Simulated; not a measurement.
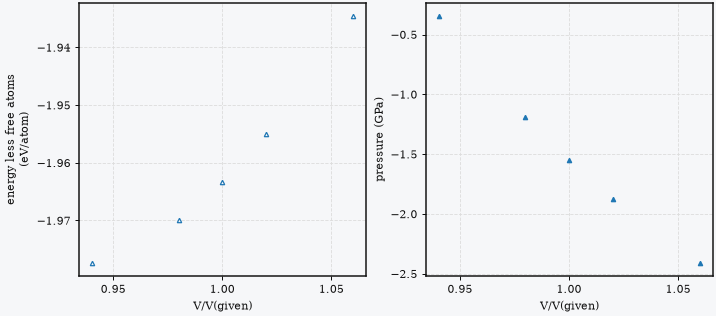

Plotted: energy less free atoms and pressure against V/V(given) for BaCd, space group Pm-3m (No. 221).

Cell as given: a = 4.252 Å, b = 4.252 Å, c = 4.252 Å, α = 90.00°, β = 90.00°, γ = 90.00°; 2 atoms.

How it was computed, with an electronic-structure code: periodic Kohn-Sham DFT of a crystal at fixed atoms, scaled to the stated factor times the given cell; pressure positive in compression, energy less spherical unpolarised free atoms. Level: PBEsol.

method all-electron LAPW; relativity scalar; k mesh 9×9×9; occupations Fermi–Dirac; smearing width 0.08 eV; basis error target 1 (meV/atom); nucleus Gaussian.

V(given) is 38.44 Å³/atom.

> What does the energy less free atoms do across the range?

It rises from −1.9774 eV/atom at V/V(given) 0.941 to −1.9345 eV/atom at 1.060.

> Read off the course of the pressure.

It falls from −0.342 GPa at V/V(given) 0.941 to −2.412 GPa at 1.060.

Note: no spin-orbit coupling on heavy atoms; the volumes run don't bracket the minimum of the energy, so any equilibrium value is extrapolated.

Time and hardware: 5 timed runs behind this (inputs of 2 atoms) took 7.2 to 15 s of wall time each (median 7.7 s), on one thread (processor not recorded). Launch command: `dft run input.yaml --threads 1 --pin off --max-ram 2048MiB --backend cpu --events-out ev --progress --plain --runs-dir out`. The program was a development build.
